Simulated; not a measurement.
```xyz
10
Lattice="4.0640 0.0000 0.0000 0.0000 4.0640 0.0000 0.0000 0.0000 7.4274" Properties=species:S:1:pos:R:3 pbc="T T T"
Cu    2.0320    0.0000    1.8568
Cu    0.0000    2.0320    5.5705
Cu    0.0000    2.0320    1.8568
Cu    2.0320    0.0000    5.5705
Cu    0.0000    0.0000    0.0000
Cu    2.0320    2.0320    3.7137
O     2.0320    0.0000    0.0000
O     0.0000    2.0320    3.7137
O     0.0000    2.0320    0.0000
O     2.0320    0.0000    3.7137
```

Space group I4/mmm; a cell that goes back to a database of computed crystals (as listed there, or changed since), not necessarily the ambient phase; Hubbard U of 4 eV on Cu d only; the program warned that a starting moment wasn't kept; spin-polarised, but the moments vanished.

Computed with an electronic-structure code, DFT PBE+U, scalar-relativistic, plane waves, PAW.

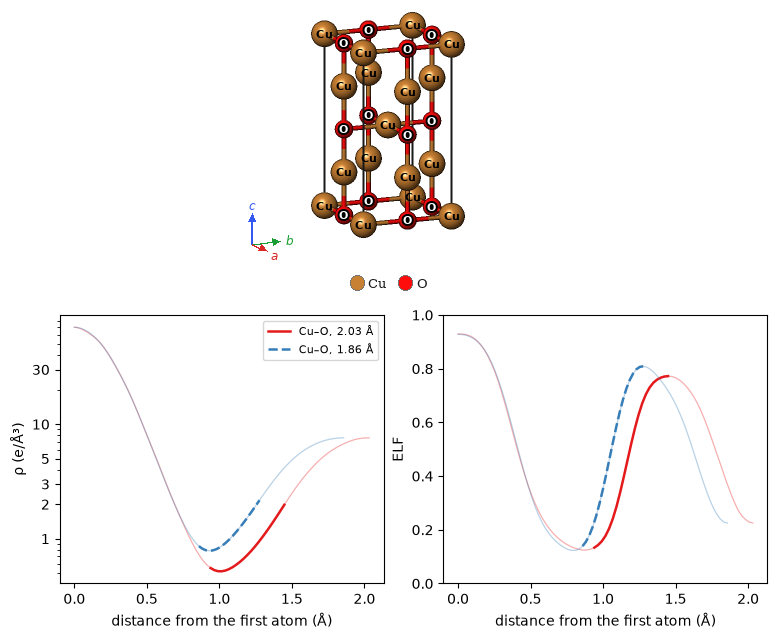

Cu$_{3}$O$_{2}$. Valence pseudo-density and electron localisation function along straight lines between neighbouring atoms. Thin, pale parts lie inside the atomic spheres. The structure is drawn too.

In a PAW calculation such maps are meaningful between the atoms, not at the nuclei.

Compare the contacts.

Cu–O (2.03 Å): ρ is about 0.52 e/Å³ halfway; the ELF peaks at about 0.75 in the valence shell of O, 0.6 Å from its nucleus, and is about 0.20 at the midpoint (no shared electron pair shows on this line).
Cu–O (1.86 Å): ρ at the midpoint is about 0.79 e/Å³; the ELF peaks at about 0.80 in the valence shell of O, 0.6 Å from its nucleus, and is about 0.20 at the midpoint (no localised pair shows between them).

Cost: a run of the PBE+U cell relaxation behind this (5 atoms in its input) needed 3.5 min of wall time on 2 threads of Arm Neoverse V2, with a peak memory of 1 GiB. Launch command: `dft run input.yaml --threads 2 --pin off --max-ram 5120MiB --backend cpu --events-out ev --progress --plain --runs-dir out`. The host was shared, so the time is rough. The program was a development build.
